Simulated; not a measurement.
**Single-point calculation, with input and output: KCrO2**

- system: KCrO2 (R-3m, 8 atoms in the cell)
- method: DFT PBEsol+U, spin-orbit coupling, plane waves, PAW, Ueff = 2 eV on Cr atom 2 d; Ueff = 2 eV on Cr atom 6 d

The structure derives from an entry of the Crystallography Open Database. The run did not end well. It belongs to a series of runs on one base structure; here: canted directions free.

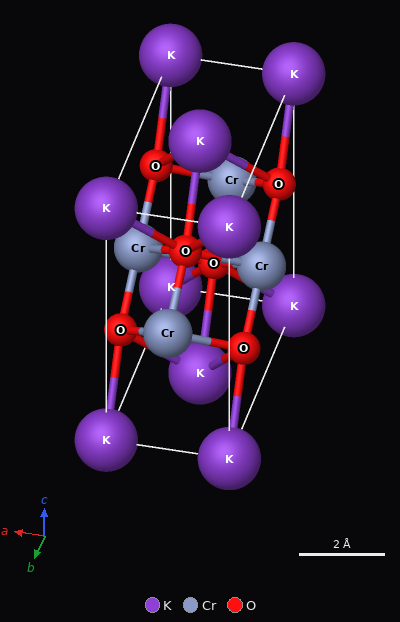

**Figure 1.** The structure as given in the input (ball-and-stick view of the reduced cell, seen at an oblique angle).

What the run reported:

- outcome: stopped at the time limit
- space group (tolerance 0.01 Å): R-3m (166)
- hardware: 4 threads of Intel Xeon @ 2.50GHz (Skylake/Cascade Lake), 16 GiB of memory available, shared host
- wall time: 2.8 min (CPU time 11 min)
- peak memory: 3.5 GiB

What went wrong:

The run was cut off by its time limit, so the output is incomplete. Warnings of the run: the SCF threshold is looser than advised for the printed stress.

Input file:
```yaml
crystal:
  lattice:
    - [1.52212246, 0.87879781, 5.96407047]
    - [-1.52212246, -0.87879782, 11.92814094]
    - [0.0, -3.51519126, 11.92814094]
  atoms:
    - { symbol: K, position: [0.0, 0.0, 0.0] }
    - { symbol: Cr, position: [0.5, 0.5, 0.0], spin: 3.0, spin_axis: [0.0, 0.0, 1.0] }
    - { symbol: O, position: [0.2241, 0.2241, 0.0] }
    - { symbol: O, position: [0.7759, 0.7759, 0.0] }
    - { symbol: K, position: [0.0, 0.0, 0.5] }
    - { symbol: Cr, position: [0.5, 0.5, 0.5], spin: 3.0, spin_axis: [0.866025, 0.0, -0.5] }
    - { symbol: O, position: [0.2241, 0.2241, 0.5] }
    - { symbol: O, position: [0.7759, 0.7759, 0.5] }
basis:
  ecutwfc: 420
  ecutrho_ratio: 4
kpoints:
  mp_grid: { grid: [7, 7, 7] }
hamiltonian:
  xc: pbesol
  hubbard:
    sites:
      - { site: 1, l: d, u_eff: 2.0, starting_ns: [{ occupation_matrix: s1 }] }
      - { site: 5, l: d, u_eff: 2.0, starting_ns: [{ occupation_matrix: s5 }] }
    occupation_matrices:
      s1:
        spinor_matrix:
          - [[0.97, 0.0], [0.0, 0.0], [0.0, 0.0], [0.0, 0.0], [0.0, 0.0], [0.0, 0.0], [0.0, 0.0], [0.0, 0.0], [0.0, 0.0], [0.0, 0.0]]
          - [[0.0, 0.0], [0.39406, 0.0], [0.0, 0.0], [-3.0e-05, 0.0], [0.46415, 0.0], [0.0, 0.0], [0.0, 0.0], [0.0, 0.0], [0.0, 0.0], [0.0, 0.0]]
          - [[0.0, 0.0], [0.0, 0.0], [0.39406, 0.0], [0.46415, 0.0], [3.0e-05, 0.0], [0.0, 0.0], [0.0, 0.0], [0.0, 0.0], [0.0, 0.0], [0.0, 0.0]]
          - [[0.0, 0.0], [-3.0e-05, 0.0], [0.46415, 0.0], [0.59594, 0.0], [0.0, 0.0], [0.0, 0.0], [0.0, 0.0], [0.0, 0.0], [0.0, 0.0], [0.0, 0.0]]
          - [[0.0, 0.0], [0.46415, 0.0], [3.0e-05, 0.0], [0.0, 0.0], [0.59594, 0.0], [0.0, 0.0], [0.0, 0.0], [0.0, 0.0], [0.0, 0.0], [0.0, 0.0]]
          - [[0.0, 0.0], [0.0, 0.0], [0.0, 0.0], [0.0, 0.0], [0.0, 0.0], [0.02, 0.0], [0.0, 0.0], [0.0, 0.0], [0.0, 0.0], [0.0, 0.0]]
          - [[0.0, 0.0], [0.0, 0.0], [0.0, 0.0], [0.0, 0.0], [0.0, 0.0], [0.0, 0.0], [0.02, 0.0], [0.0, 0.0], [0.0, 0.0], [0.0, 0.0]]
          - [[0.0, 0.0], [0.0, 0.0], [0.0, 0.0], [0.0, 0.0], [0.0, 0.0], [0.0, 0.0], [0.0, 0.0], [0.02, 0.0], [0.0, 0.0], [0.0, 0.0]]
          - [[0.0, 0.0], [0.0, 0.0], [0.0, 0.0], [0.0, 0.0], [0.0, 0.0], [0.0, 0.0], [0.0, 0.0], [0.0, 0.0], [0.02, 0.0], [0.0, 0.0]]
          - [[0.0, 0.0], [0.0, 0.0], [0.0, 0.0], [0.0, 0.0], [0.0, 0.0], [0.0, 0.0], [0.0, 0.0], [0.0, 0.0], [0.0, 0.0], [0.02, 0.0]]
      s5:
        spinor_matrix:
          - [[0.2575, 0.0], [0.0, 0.0], [0.0, 0.0], [0.0, 0.0], [0.0, 0.0], [0.41136, 0.0], [0.0, 0.0], [0.0, 0.0], [0.0, 0.0], [0.0, 0.0]]
          - [[0.0, 0.0], [0.11352, 0.0], [0.0, 0.0], [-1.0e-05, 0.0], [0.11604, 0.0], [0.0, 0.0], [0.16197, 0.0], [0.0, 0.0], [-1.0e-05, 0.0], [0.20098, 0.0]]
          - [[0.0, 0.0], [0.0, 0.0], [0.11352, 0.0], [0.11604, 0.0], [1.0e-05, 0.0], [0.0, 0.0], [0.0, 0.0], [0.16197, 0.0], [0.20098, 0.0], [1.0e-05, 0.0]]
          - [[0.0, 0.0], [-1.0e-05, 0.0], [0.11604, 0.0], [0.16398, 0.0], [0.0, 0.0], [0.0, 0.0], [-1.0e-05, 0.0], [0.20098, 0.0], [0.24939, 0.0], [0.0, 0.0]]
          - [[0.0, 0.0], [0.11604, 0.0], [1.0e-05, 0.0], [0.0, 0.0], [0.16398, 0.0], [0.0, 0.0], [0.20098, 0.0], [1.0e-05, 0.0], [0.0, 0.0], [0.24939, 0.0]]
          - [[0.41136, 0.0], [0.0, 0.0], [0.0, 0.0], [0.0, 0.0], [0.0, 0.0], [0.7325, 0.0], [0.0, 0.0], [0.0, 0.0], [0.0, 0.0], [0.0, 0.0]]
          - [[0.0, 0.0], [0.16197, 0.0], [0.0, 0.0], [-1.0e-05, 0.0], [0.20098, 0.0], [0.0, 0.0], [0.30055, 0.0], [0.0, 0.0], [-2.0e-05, 0.0], [0.34811, 0.0]]
          - [[0.0, 0.0], [0.0, 0.0], [0.16197, 0.0], [0.20098, 0.0], [1.0e-05, 0.0], [0.0, 0.0], [0.0, 0.0], [0.30055, 0.0], [0.34811, 0.0], [2.0e-05, 0.0]]
          - [[0.0, 0.0], [-1.0e-05, 0.0], [0.20098, 0.0], [0.24939, 0.0], [0.0, 0.0], [0.0, 0.0], [-2.0e-05, 0.0], [0.34811, 0.0], [0.45195, 0.0], [0.0, 0.0]]
          - [[0.0, 0.0], [0.20098, 0.0], [1.0e-05, 0.0], [0.0, 0.0], [0.24939, 0.0], [0.0, 0.0], [0.34811, 0.0], [2.0e-05, 0.0], [0.0, 0.0], [0.45195, 0.0]]
    ns_hold: { iters: 8 }
scf:
  occupations: { method: gaussian, width: 0.05 }
  lower_state_search: "off"
  max_iter: 150
output:
  forces: true
  stress: true
  eigenvalues: true
  populations: true
  hubbard: { sites: [{ site: 1, l: d }, { site: 5, l: d }] }
  write_density: true
  write_potential: true
  elf: true
  volumetric_format: npy
magnetization:
  noncollinear: true
  spin_orbit: true
```

Launch command:
```bash
dft run input.yaml --threads 4 --pin off --max-ram 6144MiB --backend cpu --events-out ev --progress --plain --runs-dir out
```

What the program printed:
```
Warning: output.stress: scf.convergence.dr2_threshold = 1e-7 eV (the SCF's general default) is looser than the 8e-10 eV advised for a printed stress (1e-10 eV for each atom of the cell: 8). What an SCF threshold leaves in a stress goes as its square root, and in the free energy as the threshold itself, and one threshold admits the most on a small cell: of the crystals measured, under no hybrid functional and no lock of the moments, on runs that ended without the residual-converged pass, on stresses that held no estimate of that error, the worst erred by over 100 MPa in a component at 1e-7 eV an atom and by under 5 at 1e-10. Set scf.convergence.dr2_threshold to 8e-10 eV or tighter. The threshold is an SCF's pass mark: one that does not reach it within its budget of iterations ends unconverged, or closes short of it on a stop that the run arms, and scf.convergence.dr2_threshold's page says what that costs each kind of run
basis.fft_grid_basis auto: the FFT boxes are laid along the combinations [[1, 0, 0], [-2, 1, 0], [0, -1, 1]] of the cell's own vectors, 6.218, 5.273 and 3.044 Å long. The dense box has 45×36×24 points. Along the cell's own vectors, as sized, it would have 45×81×90, 8.44 times as many. basis.fft_grid_basis: typed keeps the cell's own vectors: state it where this run's energies or levels are differenced outside the engine with another run's, or held beside a run that keeps those vectors. Those combinations have planes normal to reciprocal vector 3, as the cell's own vectors have. Each planar average written beside output.write_density, output.write_potential has a row for each plane of the box: 24. The volumetric files lie along those combinations, not along the cell's own vectors: a cube or XSF file states them, and fields.json those of NumPy files.
K: projections on atomic orbitals take those of the free atom [Ne] 3s2 3p6 4s1, of charge +0.00 (hamiltonian.pseudopotentials.projection_atoms); the dataset's partial waves leave at most 5.3e-11 of an orbital's norm unspanned inside its sphere
Cr: projections on atomic orbitals take those of the free atom [Ne] 3s2 3p6 3d5 4s1, of charge +0.00 (hamiltonian.pseudopotentials.projection_atoms); the dataset's partial waves leave at most 4.0e-10 of an orbital's norm unspanned inside its sphere
O: projections on atomic orbitals take those of the free atom [He] 2s2 2p4, of charge +0.00 (hamiltonian.pseudopotentials.projection_atoms); the dataset's partial waves leave at most 1.5e-11 of an orbital's norm unspanned inside its sphere
Engine: dft, x86_64-unknown-linux-gnu
Pseudopotentials: kind: paw_fr
Pseudopotential: K, paw_fr, valence charge 9, recommended cutoff 420 eV (normal), K.paw#standard-fr
Pseudopotential: Cr, paw_fr, valence charge 14, recommended cutoff 420 eV (normal), Cr.paw#standard-fr
Pseudopotential: O, paw_fr, valence charge 6, recommended cutoff 420 eV (normal), O.paw#standard-fr
Functional definition: PBEsol
  exchange = pbesol_x
  correlation = pbesol_c
Crystal: 8 atoms, lattice volume = 95.733 Å³
Basis set: ecut = 420 eV, 1893 PW (Γ), FFT grids on a1, −2a1+a2, −a2+a3, exchange–correlation on 90×72×48 points (8 copies of the dense FFT grid, shifted against one another)
Bands: 86, of which v1, the nominal top of the filled ones, is band 70 counted from 1 (69 counted from 0)
Symmetry: 2 space group operations
Magnetic group: BNS 2.4 (UNI 4), of the structure as read, at distance tolerance 4.6e-5 Å
k-points: 172 of 343
Projection manifold: j_resolved (fully-relativistic pseudo-atomic orbitals)
Non-local potential: K, projectors of the file, l = 0: 3, l = 1: 4, l = 2: 4
Non-local potential: Cr, projectors of the file, l = 0: 3, l = 1: 4, l = 2: 6, l = 3: 2
Non-local potential: O, projectors of the file, l = 0: 2, l = 1: 4, l = 2: 2
PAW form: soft (Blöchl's): semilocal exchange-correlation on the pseudo side does not see the compensation charge
PAW frozen core: K, regenerated for the run's functional, and the local potential with it (the file was generated under x = pbe(κ = 0.804, μ = 0.2195149727645171), c = pbe(β = 0.06672455060314922))
PAW frozen core: Cr, regenerated for the run's functional, and the local potential with it (the file was generated under x = pbe(κ = 0.804, μ = 0.2195149727645171), c = pbe(β = 0.06672455060314922))
PAW frozen core: O, regenerated for the run's functional, and the local potential with it (the file was generated under x = pbe(κ = 0.804, μ = 0.2195149727645171), c = pbe(β = 0.06672455060314922))
PAW one-centre angular grid: K, 110 points (default); XC on 64 Gauss nodes
PAW one-centre angular grid: Cr, 590 points (default); XC on 64 Gauss nodes
PAW one-centre angular grid: O, 110 points (default); XC on 64 Gauss nodes
Initial density: superposition of atomic densities (chi_scale 0.1, normalization cell, long waves kept (reshape's long-wave potential 0.20 eV rms))
Starting moments: Σ|m| = 6 μB on 2 of 8 sites
Initial wavefunctions: pseudopotential atomic-orbital guess
Functional: x = pbesol(κ = 0.804, μ = 0.12345679012345678), c = pbesol(β = 0.046)
SCF iter   1: F=—  HF=-11979.080755 eV  |F-HF|=—  |Δ(HF+E_count)|=         —  Δρ=1.32e-1  dr2=4.22e1  dr2_m=1.87e0  ethr=3.10e-3  |M|=2.29e0 ∫|m|=5.02e0 μB  |m|>n=0.0e0 m-floor=0.0e0 τ_xc=8.1e-3 mc-row=0.0e0  β_m=0.30  ⟨swp⟩=8.5  Hψ=78553  notcnv=0  defer=252
preconditioner: auto → Kerker (q_TF=auto, 2.590 Å⁻¹)  [metal: Δε(μ)=0.000 eV  Ē_g=12.237 eV  σ=0.050 eV  W_gap=0.00  n_scr=30 (ndim 8)  ℏωp=26.8 eV  f_vac=0.000  D(μ)=10.22/eV (n_scr^D=140)]
spin=Noncollinear: Kerker preconditioning applied to the charge; magnetization (m_x, m_y, m_z) channels mix plain (no charge-response kernel on spin).
SCF iter   2: F=—  HF=-11976.632799 eV  |F-HF|=—  |Δ(HF+E_count)|=    2.45e0  Δρ=5.52e-2  dr2=7.21e0  dr2_m=2.91e-1  ethr=3.10e-3  |M|=2.90e0 ∫|m|=6.04e0 μB  |m|>n=0.0e0 m-floor=0.0e0 τ_xc=8.5e-3 mc-row=0.0e0  β_m=1.00  ⟨swp⟩=3.2  Hψ=30380  notcnv=0  defer=1561
preconditioner: auto → Resta (q_TF=auto, 2.590 Å⁻¹)  ε∞=6.1  [insulator: Δε(μ)=0.764 eV  Ē_g=11.887 eV  σ=0.050 eV  W_gap=1.00  n_scr=30 (ndim 8)  ℏωp=26.8 eV  f_vac=0.000  D(μ)=0.00/eV (n_scr^D=0)  ε∞_Penn≈6.1]
spin=Noncollinear: Resta preconditioning applied to the charge; magnetization (m_x, m_y, m_z) channels mix plain (no charge-response kernel on spin).
SCF iter   3: F=—  HF=-11976.003497 eV  |F-HF|=—  |Δ(HF+E_count)|=   6.29e-1  Δρ=3.13e-2  dr2=3.18e0  dr2_m=1.25e-1  ethr=3.10e-3  |M|=3.03e0 ∫|m|=6.10e0 μB  |m|>n=0.0e0 m-floor=0.0e0 τ_xc=1.0e-1 mc-row=0.0e0  β_m=1.00  ⟨swp⟩=3.5  Hψ=23635  notcnv=0  defer=1652
SCF iter   4: F=—  HF=-11975.430039 eV  |F-HF|=—  |Δ(HF+E_count)|=   5.73e-1  Δρ=1.43e-2  dr2=6.70e-1  dr2_m=6.10e-2  ethr=3.10e-3  |M|=3.07e0 ∫|m|=6.16e0 μB  |m|>n=0.0e0 m-floor=0.0e0 τ_xc=7.5e-2 mc-row=0.0e0  β_m=1.00  ⟨swp⟩=4.0  Hψ=36821  notcnv=0  defer=1594
SCF iter   5: F=—  HF=-11975.316826 eV  |F-HF|=—  |Δ(HF+E_count)|=   1.13e-1  Δρ=1.37e-2  dr2=1.31e-1  dr2_m=3.22e-2  ethr=9.58e-4  |M|=3.08e0 ∫|m|=6.20e0 μB  |m|>n=0.0e0 m-floor=0.0e0 τ_xc=5.5e-2 mc-row=0.0e0  β_m=1.00  ⟨swp⟩=4.0  Hψ=26281  notcnv=0  defer=1709
SCF iter   6: F=—  HF=-11975.355378 eV  |F-HF|=—  |Δ(HF+E_count)|=   3.86e-2  Δρ=8.09e-3  dr2=1.23e-2  dr2_m=1.93e-2  ethr=1.87e-4  |M|=3.07e0 ∫|m|=6.18e0 μB  |m|>n=0.0e0 m-floor=0.0e0 τ_xc=4.2e-2 mc-row=0.0e0  β_m=1.00  ⟨swp⟩=2.7  Hψ=24158  notcnv=0  defer=1695
SCF iter   7: F=—  HF=-11975.377027 eV  |F-HF|=—  |Δ(HF+E_count)|=   2.16e-2  Δρ=5.94e-3  dr2=5.66e-3  dr2_m=1.03e-2  ethr=1.75e-5  |M|=3.07e0 ∫|m|=6.18e0 μB  |m|>n=0.0e0 m-floor=0.0e0 τ_xc=3.2e-2 mc-row=0.0e0  β_m=0.30  ⟨swp⟩=3.1  Hψ=24044  notcnv=0  defer=1694
Mixer restart at iter 7: flushing history
spin-set hold released at iteration 7 (site moments contracting): the magnetisation degrees of freedom join the quasi-Newton model from the next iteration; the mixer history was flushed
SCF iter   8: F=—  HF=-11975.389096 eV  |F-HF|=—  |Δ(HF+E_count)|=   1.21e-2  Δρ=4.35e-3  dr2=3.19e-3  dr2_m=5.57e-3  ethr=8.08e-6  |M|=3.06e0 ∫|m|=6.19e0 μB  |m|>n=0.0e0 m-floor=0.0e0 τ_xc=2.5e-2 mc-row=0.0e0  β_m=0.65  ⟨swp⟩=2.8  Hψ=22805  notcnv=0  defer=1694
SCF iter   9: F=—  HF=-11975.402937 eV  |F-HF|=—  |Δ(HF+E_count)|=   1.38e-2  Δρ=1.47e-3  dr2=2.36e-3  dr2_m=4.21e-4  ethr=4.56e-6  |M|=3.02e0 ∫|m|=6.19e0 μB  |m|>n=0.0e0 m-floor=0.0e0 τ_xc=1.8e-2 mc-row=0.0e0  β_m=0.65  ⟨swp⟩=2.2  Hψ=26253  notcnv=0  defer=1694
Mixer restart at iter 9: flushing history
SCF iter  10: F=—  HF=-11975.470931 eV  |F-HF|=—  |Δ(HF+E_count)|=         —  Δρ=9.96e-4  dr2=5.60e-4  dr2_m=3.19e-4  ethr=3.37e-6  |M|=3.02e0 ∫|m|=6.19e0 μB  |m|>n=0.0e0 m-floor=0.0e0 τ_xc=1.8e-2 mc-row=0.0e0  β_m=0.65  ⟨swp⟩=2.0  Hψ=15469  notcnv=0  defer=1694
SCF iter  11: F=—  HF=-11975.946096 eV  |F-HF|=—  |Δ(HF+E_count)|=   4.75e-1  Δρ=7.95e-3  dr2=6.88e-2  dr2_m=1.06e-3  ethr=8.01e-7  |M|=3.02e0 ∫|m|=6.24e0 μB  |m|>n=0.0e0 m-floor=0.0e0 τ_xc=1.9e-2 mc-row=0.0e0  β_m=0.42  ⟨swp⟩=4.1  Hψ=34478  notcnv=0  defer=1693
SCF iter  12: F=—  HF=-11975.996725 eV  |F-HF|=—  |Δ(HF+E_count)|=   5.06e-2  Δρ=3.91e-3  dr2=8.59e-3  dr2_m=3.09e-4  ethr=8.01e-7  |M|=3.02e0 ∫|m|=6.24e0 μB  |m|>n=0.0e0 m-floor=0.0e0 τ_xc=1.9e-2 mc-row=0.0e0  β_m=0.63  ⟨swp⟩=3.9  Hψ=36496  notcnv=0  defer=1729
SCF iter  13: F=—  HF=-11976.015920 eV  |F-HF|=—  |Δ(HF+E_count)|=   1.92e-2  Δρ=9.95e-4  dr2=1.53e-3  dr2_m=1.42e-4  ethr=8.01e-7  |M|=3.01e0 ∫|m|=6.27e0 μB  |m|>n=0.0e0 m-floor=0.0e0 τ_xc=2.0e-2 mc-row=0.0e0  β_m=0.77  ⟨swp⟩=3.0  Hψ=31053  notcnv=0  defer=1817
SCF iter  14: F=—  HF=-11976.015794 eV  |F-HF|=—  |Δ(HF+E_count)|=   1.26e-4  Δρ=2.17e-4  dr2=3.39e-5  dr2_m=1.62e-5  ethr=8.01e-7  |M|=3.01e0 ∫|m|=6.28e0 μB  |m|>n=0.0e0 m-floor=0.0e0 τ_xc=2.1e-2 mc-row=0.0e0  β_m=0.88  ⟨swp⟩=2.7  Hψ=21727  notcnv=0  defer=1817
SCF iter  15: F=—  HF=-11976.015843 eV  |F-HF|=—  |Δ(HF+E_count)|=   4.91e-5  Δρ=1.03e-4  dr2=5.67e-6  dr2_m=3.82e-6  ethr=4.84e-8  |M|=3.01e0 ∫|m|=6.28e0 μB  |m|>n=0.0e0 m-floor=0.0e0 τ_xc=2.1e-2 mc-row=0.0e0  β_m=0.88  ⟨swp⟩=2.0  Hψ=22928  notcnv=0  defer=1818
SCF iter  16: F=—  HF=-11976.015849 eV  |F-HF|=—  |Δ(HF+E_count)|=         —  Δρ=8.95e-5  dr2=1.56e-6  dr2_m=3.33e-6  ethr=8.11e-9  |M|=3.01e0 ∫|m|=6.28e0 μB  |m|>n=0.0e0 m-floor=0.0e0 τ_xc=2.1e-2 mc-row=0.0e0  β_m=0.88  ⟨swp⟩=5.0  Hψ=42790  notcnv=0  defer=1818
```

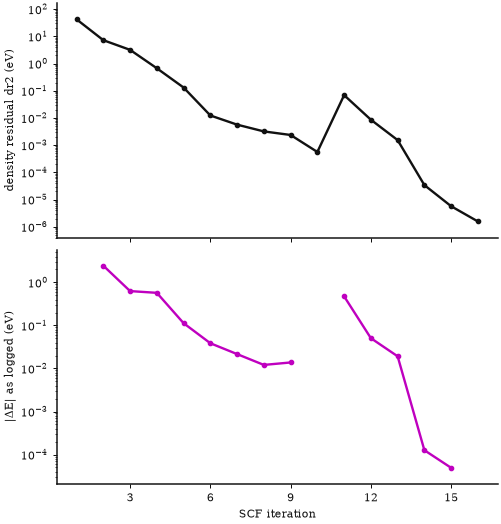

**Figure 2.** Convergence of the self-consistent field: density residual dr2 and size of the energy change against the SCF iteration. The run ended after 16 iterations.

```
Error: SIGTERM received: cancelled by the caller after 16 completed SCF iterations
```
